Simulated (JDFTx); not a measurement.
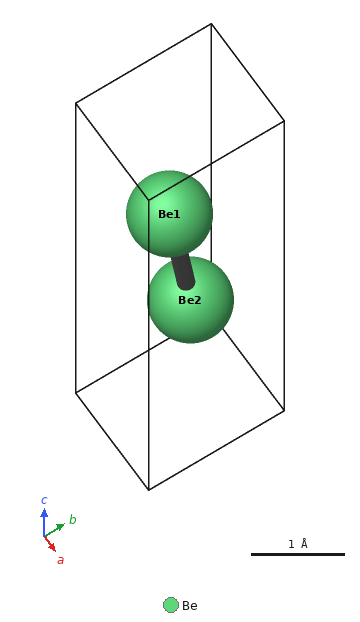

**Figure 1.** The input geometry (ball-and-stick view of the cell of the calculation, seen at an oblique angle; atoms are numbered from 1 in the order of the input). An atom can appear more than once, as a periodic image. Near neighbours in the periodic cell (some may lie outside the picture): Be has 12 Be at 2.23 to 2.29 Å.

Run report: Be, geometry relaxation (part 1 of 2)

System: Be (P6₃/mmc, 2 atoms in the cell).
Method: Kohn-Sham DFT of a periodic cell, AM05, SG15-PBE-1.2, no spin polarisation (JDFTx 1.7.0 (patched build)).

The structure derives from an entry of the Crystallography Open Database.

## Log
```
*************** JDFTx 1.7.0 (patched build) ***************

Input parsed successfully to the following command list (including defaults):
[... the input with its defaults ...]

---------- Setting up symmetries ----------

Found 24 point-group symmetries of the bravais lattice
Found 24 space-group symmetries with basis
Applied RMS atom displacement 2.49334e-10 bohrs to make symmetries exact.

---------- Initializing the Grid ----------
R =
[      4.31859      -2.1593            0  ]
[            0      3.74001            0  ]
[            0            0      6.77316  ]
unit cell volume = 109.397
G =
[    1.45492   0.839996         -0  ]
[          0    1.67999          0  ]
[          0         -0    0.92766  ]
Minimum fftbox size, Smin = [  36  36  56  ]
Chosen fftbox size, S = [  36  36  56  ]

---------- Initializing tighter grid for wavefunction operations ----------
R =
[      4.31859      -2.1593            0  ]
[            0      3.74001            0  ]
[            0            0      6.77316  ]
unit cell volume = 109.397
G =
[    1.45492   0.839996         -0  ]
[          0    1.67999          0  ]
[          0         -0    0.92766  ]
Minimum fftbox size, Smin = [  28  28  40  ]
Chosen fftbox size, S = [  28  28  40  ]

---------- Exchange Correlation functional ----------
Initialized LibXC exchange functional 'Armiento & Mattsson 05'
Initialized LibXC correlation functional 'Armiento & Mattsson 05'

---------- Setting up pseudopotentials ----------
Width of ionic core gaussian charges (only for fluid interactions / plotting) set to 0

Reading pseudopotential file 'pseudo/Be.upf':
  'Be' pseudopotential, 'PBE' functional
  Generated using ONCVPSP code by D. R. Hamann
  4 valence electrons, 0 orbitals, 4 projectors, 602 radial grid points, with lMax = 1
  Core radius for overlap checks: 1.95 bohrs.

Initialized 1 species with 2 total atoms.

Folded 1 k-points by 6x6x4 to 144 k-points.

---------- Setting up k-points, bands, fillings ----------
Reduced to 21 k-points under symmetry.
Computing the number of bands and number of electrons
Calculating initial fillings.
nElectrons:   8.000000   nBands: 9   nStates: 21

----- Setting up reduced wavefunction bases (one per k-point) -----
average nbasis = 1322.576 , ideal nbasis = 1321.873

---------- Setting up ewald sum ----------
Optimum gaussian width for ewald sums = 1.699836 bohr.
Real space sum over 1521 unit cells with max indices [  6  6  4  ]
Reciprocal space sum over 2057 terms with max indices [  5  5  8  ]

---------- Allocating electronic variables ----------
Initializing wave functions:  (No orbitals for LCAO)  bandwidth-limited random numbers

--------- Lattice Minimization ---------

Setting the auxilliary hamiltonian equal to the subspace hamiltonian.

-------- Electronic minimization -----------
Will mix electronic density at each iteration.
	FillingsUpdate:  mu: +0.467096641  nElectrons: 8.000000
	FillingsUpdate:  mu: +0.197925674  nElectrons: 8.000000
SCF: Cycle:  0   F: -26.099526876833718   dF: -1.494e+01   |Residual|: 1.655e+00   |deigs|: 1.473e+00
	FillingsUpdate:  mu: +0.246110098  nElectrons: 8.000000
SCF: Cycle:  1   F: -26.403950703964998   dF: -3.044e-01   |Residual|: 1.058e+00   |deigs|: 1.264e-01
	FillingsUpdate:  mu: +0.318125033  nElectrons: 8.000000
SCF: Cycle:  2   F: -26.491469735121868   dF: -8.752e-02   |Residual|: 3.835e-01   |deigs|: 4.120e-01
	FillingsUpdate:  mu: +0.307007181  nElectrons: 8.000000
SCF: Cycle:  3   F: -26.497792824090688   dF: -6.323e-03   |Residual|: 1.107e-01   |deigs|: 7.804e-02
	FillingsUpdate:  mu: +0.304977756  nElectrons: 8.000000
SCF: Cycle:  4   F: -26.498308288918480   dF: -5.155e-04   |Residual|: 1.949e-02   |deigs|: 1.839e-02
	FillingsUpdate:  mu: +0.304595230  nElectrons: 8.000000
SCF: Cycle:  5   F: -26.498326747504834   dF: -1.846e-05   |Residual|: 3.144e-03   |deigs|: 3.895e-03
	FillingsUpdate:  mu: +0.304691863  nElectrons: 8.000000
SCF: Cycle:  6   F: -26.498327218426887   dF: -4.709e-07   |Residual|: 6.317e-04   |deigs|: 9.046e-04
	FillingsUpdate:  mu: +0.304682284  nElectrons: 8.000000
SCF: Cycle:  7   F: -26.498327257286739   dF: -3.886e-08   |Residual|: 1.838e-05   |deigs|: 1.228e-04
	FillingsUpdate:  mu: +0.304680303  nElectrons: 8.000000
SCF: Cycle:  8   F: -26.498327263120956   dF: -5.834e-09   |Residual|: 7.437e-05   |deigs|: 4.918e-05
	FillingsUpdate:  mu: +0.304681758  nElectrons: 8.000000
SCF: Cycle:  9   F: -26.498327264367916   dF: -1.247e-09   |Residual|: 3.289e-05   |deigs|: 4.166e-05
	FillingsUpdate:  mu: +0.304681240  nElectrons: 8.000000
SCF: Cycle: 10   F: -26.498327264617238   dF: -2.493e-10   |Residual|: 1.034e-05   |deigs|: 2.454e-03
	FillingsUpdate:  mu: +0.304681438  nElectrons: 8.000000
SCF: Cycle: 11   F: -26.498327264667090   dF: -4.985e-11   |Residual|: 1.178e-06   |deigs|: 7.451e-05
SCF: Converged (|Delta E|<1.000000e-09 for 2 iters).

Setting wave functions to eigenvectors of Hamiltonian
# Lattice vectors:
R =
[      4.31859      -2.1593            0  ]
[            0      3.74001            0  ]
[            0            0      6.77316  ]
unit cell volume = 109.397

# Strain tensor in Cartesian coordinates:
[            0            0            0  ]
[            0            0            0  ]
[            0            0            0  ]

# Stress tensor in Cartesian coordinates [Eh/a0^3]:
[  2.41423e-05            0            0  ]
[            0  2.41423e-05            0  ]
[            0            0  0.000392731  ]

# Ionic positions in lattice coordinates:
ion Be   0.666666666666667   0.333333333333333   0.750000000000000 1
ion Be   0.333333333333333   0.666666666666667   0.250000000000000 1

# Forces in Cartesian coordinates:
force Be   0.000000000000000  -0.000000000000000   0.000000000000000 1
force Be  -0.000000000000000   0.000000000000000   0.000000000000000 1

# Energy components:
   Eewald =      -12.1706701786373408
       EH =        2.7912109628222517
     Eloc =        0.7793980732382971
      Enl =      -25.8596974552253762
      Exc =       -4.0911295558744687
       KE =       12.0525735894611365
-------------------------------------
     Etot =      -26.4983145642154945
       TS =        0.0000127004515969
-------------------------------------
        F =      -26.4983272646670898

LatticeMinimize: Iter:   0  F: -26.498327264667090  |grad|_K:  9.017e-03

-------- Electronic minimization -----------
Will mix electronic density at each iteration.
	FillingsUpdate:  mu: +0.304681438  nElectrons: 8.000000
	FillingsUpdate:  mu: +0.305491052  nElectrons: 8.000000
SCF: Cycle:  0   F: -26.498405890379836   dF: -5.544e-05   |Residual|: 3.021e-03   |deigs|: 7.620e-05
	FillingsUpdate:  mu: +0.305488777  nElectrons: 8.000000
SCF: Cycle:  1   F: -26.498406095774840   dF: -2.054e-07   |Residual|: 1.592e-03   |deigs|: 1.998e-04
	FillingsUpdate:  mu: +0.305485506  nElectrons: 8.000000
SCF: Cycle:  2   F: -26.498406216227217   dF: -1.205e-07   |Residual|: 9.277e-05   |deigs|: 2.258e-04
	FillingsUpdate:  mu: +0.305484370  nElectrons: 8.000000
SCF: Cycle:  3   F: -26.498406222608299   dF: -6.381e-09   |Residual|: 3.480e-05   |deigs|: 1.509e-05
	FillingsUpdate:  mu: +0.305482839  nElectrons: 8.000000
SCF: Cycle:  4   F: -26.498406224495788   dF: -1.887e-09   |Residual|: 9.506e-06   |deigs|: 1.269e-05
	FillingsUpdate:  mu: +0.305483330  nElectrons: 8.000000
SCF: Cycle:  5   F: -26.498406224781426   dF: -2.856e-10   |Residual|: 5.767e-06   |deigs|: 1.225e-05
	FillingsUpdate:  mu: +0.305483475  nElectrons: 8.000000
SCF: Cycle:  6   F: -26.498406224848139   dF: -6.671e-11   |Residual|: 3.555e-06   |deigs|: 1.380e-05
SCF: Converged (|Delta E|<1.000000e-09 for 2 iters).

Setting wave functions to eigenvectors of Hamiltonian
LatticeMinimize: 	Wolfe criterion not satisfied: alpha: 1  (E-E0)/|gdotd0|: -0.971122  gdotd/gdotd0: 0.940151 (taking cubic step)

-------- Electronic minimization -----------
Will mix electronic density at each iteration.
	FillingsUpdate:  mu: +0.305483475  nElectrons: 8.000000
	FillingsUpdate:  mu: +0.307111255  nElectrons: 8.000000
SCF: Cycle:  0   F: -26.498548389259007   dF: -2.225e-04   |Residual|: 6.125e-03   |deigs|: 3.555e-05
	FillingsUpdate:  mu: +0.307103971  nElectrons: 8.000000
SCF: Cycle:  1   F: -26.498549168637460   dF: -7.794e-07   |Residual|: 3.189e-03   |deigs|: 4.065e-04
	FillingsUpdate:  mu: +0.307094977  nElectrons: 8.000000
SCF: Cycle:  2   F: -26.498549584034510   dF: -4.154e-07   |Residual|: 1.721e-04   |deigs|: 4.530e-04
	FillingsUpdate:  mu: +0.307095238  nElectrons: 8.000000
SCF: Cycle:  3   F: -26.498549610914893   dF: -2.688e-08   |Residual|: 6.811e-05   |deigs|: 2.978e-05
	FillingsUpdate:  mu: +0.307095628  nElectrons: 8.000000
SCF: Cycle:  4   F: -26.498549617906459   dF: -6.992e-09   |Residual|: 1.412e-05   |deigs|: 6.466e-06
	FillingsUpdate:  mu: +0.307095729  nElectrons: 8.000000
SCF: Cycle:  5   F: -26.498549618948562   dF: -1.042e-09   |Residual|: 8.751e-06   |deigs|: 5.039e-06
	FillingsUpdate:  mu: +0.307095913  nElectrons: 8.000000
SCF: Cycle:  6   F: -26.498549619179386   dF: -2.308e-10   |Residual|: 2.574e-06   |deigs|: 4.403e-06
	FillingsUpdate:  mu: +0.307095952  nElectrons: 8.000000
SCF: Cycle:  7   F: -26.498549619228701   dF: -4.932e-11   |Residual|: 3.700e-06   |deigs|: 4.684e-06
SCF: Converged (|Delta E|<1.000000e-09 for 2 iters).

Setting wave functions to eigenvectors of Hamiltonian
# Lattice vectors:
R =
[       4.3171     -2.15855            0  ]
[            0      3.73871            0  ]
[            0            0      6.73504  ]
unit cell volume = 108.706

# Strain tensor in Cartesian coordinates:
[ -0.000346365            0            0  ]
[            0 -0.000346365            0  ]
[            0            0  -0.00562783  ]

# Stress tensor in Cartesian coordinates [Eh/a0^3]:
[  2.07033e-05            0            0  ]
[            0  2.07033e-05            0  ]
[            0            0  0.000323913  ]

# Ionic positions in lattice coordinates:
ion Be   0.666666666666667   0.333333333333333   0.750000000000000 1
ion Be   0.333333333333333   0.666666666666667   0.250000000000000 1

# Forces in Cartesian coordinates:
force Be  -0.000000000000000  -0.000000000000000  -0.000000000000000 1
force Be  -0.000000000000000  -0.000000000000000  -0.000000000000000 1

# Energy components:
   Eewald =      -12.1956538246359383
       EH =        2.7851854501055220
     Eloc =        0.8077475976993849
      Enl =      -25.8637028842673722
      Exc =       -4.0939825567122199
       KE =       12.0618646006799395
-------------------------------------
     Etot =      -26.4985416171306838
       TS =        0.0000080020980168
-------------------------------------
        F =      -26.4985496192287009

LatticeMinimize: Iter:   1  F: -26.498549619228701  |grad|_K:  7.392e-03  alpha:  3.000e+00  linmin: -1.000e+00

-------- Electronic minimization -----------
Will mix electronic density at each iteration.
	FillingsUpdate:  mu: +0.307095952  nElectrons: 8.000000
	FillingsUpdate:  mu: +0.318156129  nElectrons: 8.000000
SCF: Cycle:  0   F: -26.498938782786869   dF: -9.806e-03   |Residual|: 4.083e-02   |deigs|: 1.095e-03
	FillingsUpdate:  mu: +0.318106040  nElectrons: 8.000000
SCF: Cycle:  1   F: -26.498980590522361   dF: -4.181e-05   |Residual|: 2.112e-02   |deigs|: 2.676e-03
	FillingsUpdate:  mu: +0.318059421  nElectrons: 8.000000
SCF: Cycle:  2   F: -26.498989952482127   dF: -9.362e-06   |Residual|: 1.050e-03   |deigs|: 2.850e-03
	FillingsUpdate:  mu: +0.318060559  nElectrons: 8.000000
SCF: Cycle:  3   F: -26.498990373918112   dF: -4.214e-07   |Residual|: 4.797e-04   |deigs|: 1.610e-04
	FillingsUpdate:  mu: +0.318059800  nElectrons: 8.000000
SCF: Cycle:  4   F: -26.498990483261906   dF: -1.093e-07   |Residual|: 7.028e-05   |deigs|: 4.201e-05
	FillingsUpdate:  mu: +0.318060151  nElectrons: 8.000000
SCF: Cycle:  5   F: -26.498990499412763   dF: -1.615e-08   |Residual|: 3.920e-05   |deigs|: 3.946e-06
	FillingsUpdate:  mu: +0.318060390  nElectrons: 8.000000
SCF: Cycle:  6   F: -26.498990502957795   dF: -3.545e-09   |Residual|: 1.790e-05   |deigs|: 3.555e-06
	FillingsUpdate:  mu: +0.318060460  nElectrons: 8.000000
SCF: Cycle:  7   F: -26.498990503786356   dF: -8.286e-10   |Residual|: 5.617e-06   |deigs|: 3.783e-06
	FillingsUpdate:  mu: +0.318060482  nElectrons: 8.000000
SCF: Cycle:  8   F: -26.498990503966322   dF: -1.800e-10   |Residual|: 1.539e-06   |deigs|: 3.598e-06
SCF: Converged (|Delta E|<1.000000e-09 for 2 iters).

Setting wave functions to eigenvectors of Hamiltonian
# Lattice vectors:
R =
[      4.31026     -2.15513            0  ]
[            0      3.73279            0  ]
[            0            0       6.5697  ]
unit cell volume = 105.702

# Strain tensor in Cartesian coordinates:
[  -0.00193002            0            0  ]
[            0  -0.00193002            0  ]
[            0            0   -0.0300393  ]

# Stress tensor in Cartesian coordinates [Eh/a0^3]:
[  2.76264e-06            0            0  ]
[            0  2.76264e-06            0  ]
[            0            0 -4.01338e-06  ]
```

Command: `jdftx -c 1 -i Be.in -o Be.out`.
